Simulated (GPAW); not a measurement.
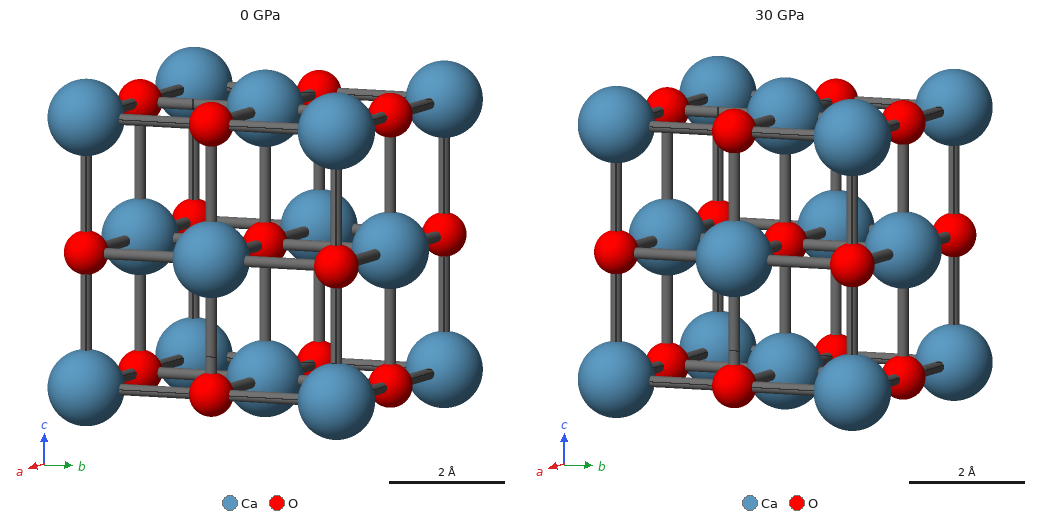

CaO, rock salt (NaCl type), space group Fm-3m (No. 225), relaxed (cell and atoms) under a series of hydrostatic pressures; the conventional cell is drawn at the lowest and the highest, to one scale (sticks follow a distance rule). The start was a structure listed in the Materials Project.

Alike in all runs: GPAW 26.7.0; functional PBEsol; potentials PAW data sets generated in the run's folder for this functional; cutoff 800 eV; k mesh 10 × 10 × 10 on the run's cell of 2 atoms; occupations fermi-dirac, width 0.05 eV; no spin polarisation; no spin-orbit coupling.

| pressure (GPa) | volume (Å³/atom) | a (Å) | gap (eV) |
| --- | --- | --- | --- |
| 0.0 | 13.623 | 4.777 | 3.58 |
| 2.1 | 13.385 | 4.749 | 3.58 |
| 5.0 | 13.098 | 4.714 | 3.56 |
| 9.9 | ? | ? | ? |
| 20.0 | 11.963 | 4.574 | 3.48 |
| 30.0 | 11.424 | 4.504 | 3.43 |

What equation of state do the given rows imply, and what volume does it predict for the missing row?

The fit gives V0 = 13.63 Å³/atom, B0 = 115 GPa and B0′ = 4.4, which puts the volume at 9.9 GPa at 12.66 Å³/atom. The run gave volume 12.665 Å³/atom; a 4.662 Å; gap 3.54 eV.

How does the gap move over the whole range?

It narrows from 3.58 to 3.43 eV.

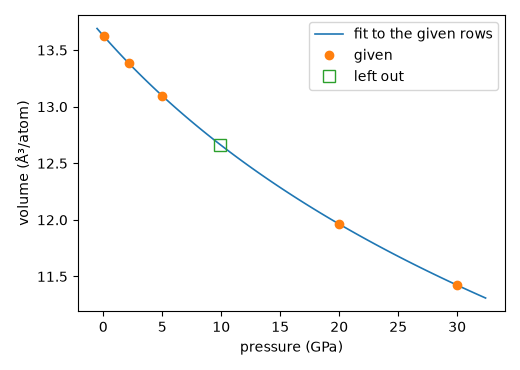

Volume against pressure, with the fit. The structure was kept in its own symmetry, so a change to another phase within this range wouldn't be seen. Gaps are the least found among the computed k-points, which can miss the band edges.

Caveat: the grids may change between steps.

Time and hardware: 6 timed runs behind this (PBEsol cell relaxation; inputs of 2 atoms) took 63 s to 1.7 min of wall time each (median 83 s), on one thread of Arm Neoverse V1. The hosts were shared with other jobs, which can slow a run.
